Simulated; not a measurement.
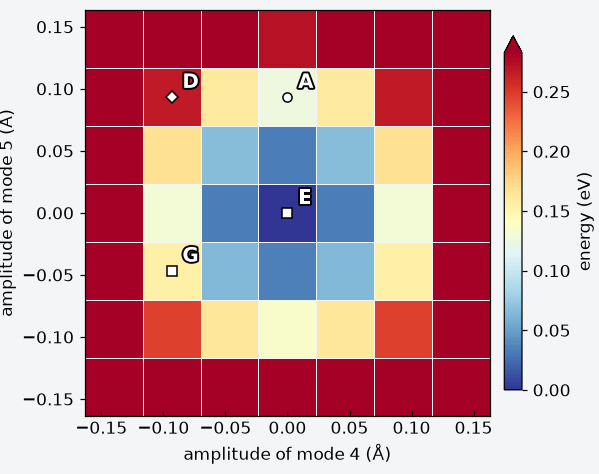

Ru (P6_3/mmc, No. 194; 2 atoms in the cell). The energy is mapped over two normal modes frozen in (zone-centre modes of the 2-atom cell of this scan). Coordinates scanned: (1) amplitude of mode 4 (202 cm⁻¹), largest displacement; (2) amplitude of mode 5 (202 cm⁻¹), largest displacement. Nothing is relaxed (the cell and all other modes fixed). The scan uses a 7 × 7 grid; 28 points were computed and 21 follow by symmetry. Points are written as (first, second). Energies: eV per cell, counted from the lowest grid point. The calculation used DFT PBEsol, scalar-relativistic, plane waves, PAW. Settings: cutoff 420 eV, k-mesh 18×18×10 in the order of the run's cell vectors, gaussian smearing 0.15 eV, no spin polarisation.

The picture shows one coloured cell a grid point, one colour for all values above the top of the scale, lettered points.

Question: Is G the lowest point of the computed grid?

Answer: No. G lies 0.156 eV above the lowest grid point, which is at (0.000 Å, 0.000 Å).

Question: Rank the lettered points by energy, lowest first.

Answer: E (0.000 eV), A (0.125 eV), G (0.156 eV), D (0.266 eV).

Question: What kind of point is each of A, D, E, G: minimum, saddle, maximum or slope?

Answer: A: on a slope; D: on a slope; E: minimum; G: on a slope. (In these two coordinates alone; a stationary point may lie a little off the grid point.)

PAW datasets: the set soft_1.

Cost: the run behind this (2 atoms in its input) took 5.2 min of wall time on one thread of Intel Xeon 6975P-C (Granite Rapids). Launch command: `dft run input.yaml --threads 1 --pin off --max-ram 2048MiB --backend cpu --events-out ev --progress --plain --runs-dir out`. The host was shared with other jobs. The program was a development build.
